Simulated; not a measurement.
System: TaN, space group P-6m2 (No. 187).

Starting cell:
```cif
data_structure
_symmetry_space_group_name_H-M 'P 1'
_symmetry_Int_Tables_number 1
_cell_length_a 2.9380
_cell_length_b 2.9380
_cell_length_c 2.8830
_cell_angle_alpha 90.000
_cell_angle_beta 90.000
_cell_angle_gamma 120.000
_cell_volume 21.55
loop_
_atom_site_label
_atom_site_type_symbol
_atom_site_fract_x
_atom_site_fract_y
_atom_site_fract_z
_atom_site_occupancy
Ta1 Ta 0.00000 0.00000 0.50000 1
N1 N 0.66667 0.33333 0.00000 1
```

Computed with an electronic-structure code: plane-wave DFT, no spin polarisation; energies at scaled volumes of the given cell, shape and fractions fixed, counted from the fit's minimum, third-order Birch-Murnaghan fit. Level: r2SCAN.

k mesh 10×10×9; occupations Fermi–Dirac; smearing width 0.05 eV; potentials built-in PAW; wave cutoff 500 eV; density cutoff 2000 eV.

Describe the result: the energy against volume. The volume takes the values 10.13, 10.34, 10.56, 10.78, 10.99, 11.21, 11.42 Å³/atom.

A third-order Birch–Murnaghan fit gives V0 = 10.77 Å³/atom, B0 = 361 GPa and B′ = 4.3. The energy is 47.57 meV/atom at volume 10.13 Å³/atom and 40.26 meV/atom at 11.42 Å³/atom; the lowest computed point is at volume 10.78 Å³/atom (0.00 meV/atom).

```
volume (Å³/atom)  energy (meV/atom)
           10.13              47.57
           10.34              20.14
           10.56               4.69
           10.78               0.00
           10.99               5.01
           11.21              18.72
           11.42              40.26
```

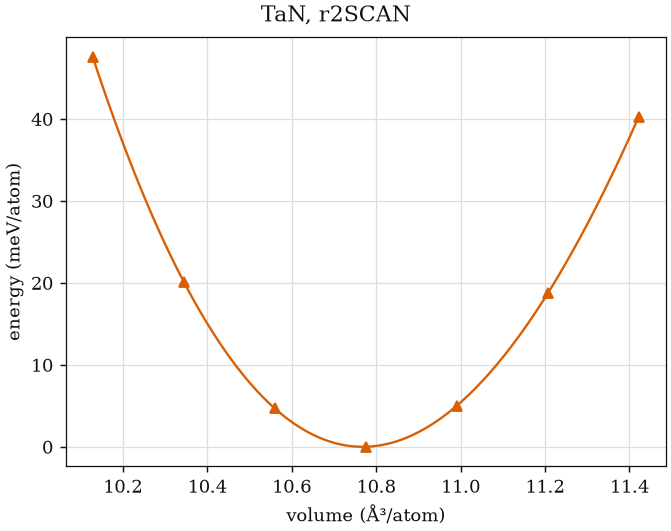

Limits of the calculation: the atomic fractions, and in a volume scan the shape, are frozen while scaling, which makes layered, chain and framework solids too stiff.

Timing: the r2SCAN equation of state behind this (2 atoms in its input) took 18 s on 2 threads of Arm Neoverse V2. The host was shared with other jobs. The program was a development build.
